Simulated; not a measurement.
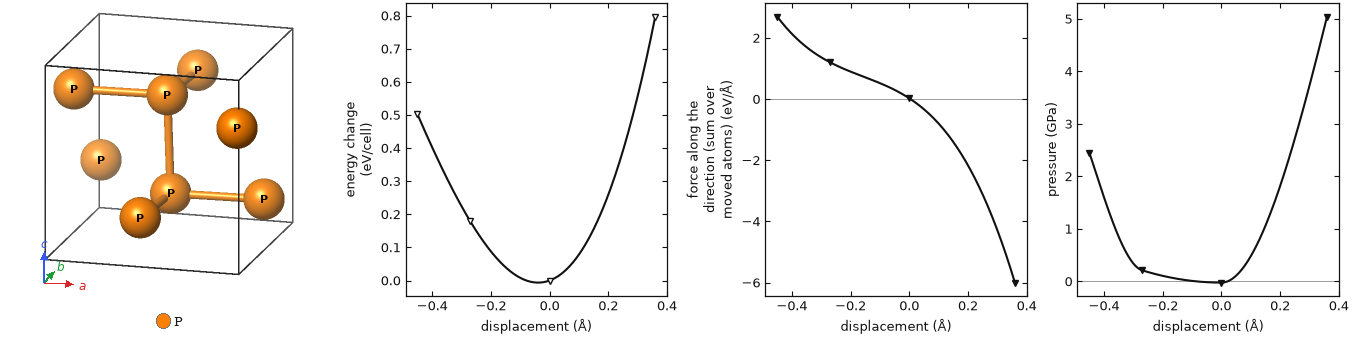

The picture above shows the energy change, force along the direction (sum over moved atoms) and pressure against displacement for P, space group Imma (No. 74). The cell is drawn beside the plot.

Structure:
```xyz
8
Lattice="-3.4134 0.0000 -3.4404 -3.4134 0.0000 3.4404 0.0000 4.8483 0.0000" Properties=species:S:1:pos:R:3 pbc="T T T"
P    -3.4134    3.6363    0.0841
P    -1.7067    1.2121   -1.6361
P    -3.4134    3.6363   -3.3563
P    -5.1201    1.2121   -1.6361
P    -1.7067    3.6363    1.6361
P    -3.4134    1.2121    3.3563
P    -5.1201    3.6363    1.6361
P    -3.4134    1.2121   -0.0841
```

Computed with an electronic-structure code: one atom of a crystal moved along a line, all else fixed, by plane-wave density functional theory with PAW datasets, free energies less that of the undisturbed cell, pressure positive in compression; scalar-relativistic. Level: PBE with D3(BJ), no spin polarisation.

```csv
setting,value
wave cutoff,420 eV
k mesh,12×12×12
occupations,Gaussian
smearing width,0.15 eV
k shift,"(0, 0, 0) (mesh steps)"
start,relaxed
moved atom,1
direction,"(0.7398, 0, 0.6728) (Cartesian unit vector)"
```

Q: Is the starting structure at a minimum along this coordinate?

A: Yes: the energy rises on both sides of the starting structure, which is therefore a minimum along this path.

Q: Read off the course of the force along the direction (sum over moved atoms).

A: It falls from 2.70 eV/Å at displacement −0.45 Å to −6.00 eV/Å at 0.36 Å, and changes sign near 0.00 Å.

The computed values:

| displacement (Å) | energy change (eV/cell) | force along the direction (sum over moved atoms) (eV/Å) | pressure (GPa) |
| --- | --- | --- | --- |
| −0.45 | 0.5021 | 2.70 | 2.455 |
| −0.27 | 0.1786 | 1.20 | 0.211 |
| 0.00 | 0.0000 | 0.03 | −0.023 |
| 0.36 | 0.7974 | −6.00 | 5.045 |

Time and hardware: 4 of the runs behind this (PBE+D3(BJ) single point; inputs of 8 atoms) took 1.9 to 4.3 min of wall time each, on one thread (processor not recorded). Launch command: `dft run input.yaml --threads 1 --pin off --max-ram 2560MiB --backend cpu --events-out ev --progress --plain --runs-dir out`. The program was a development build.
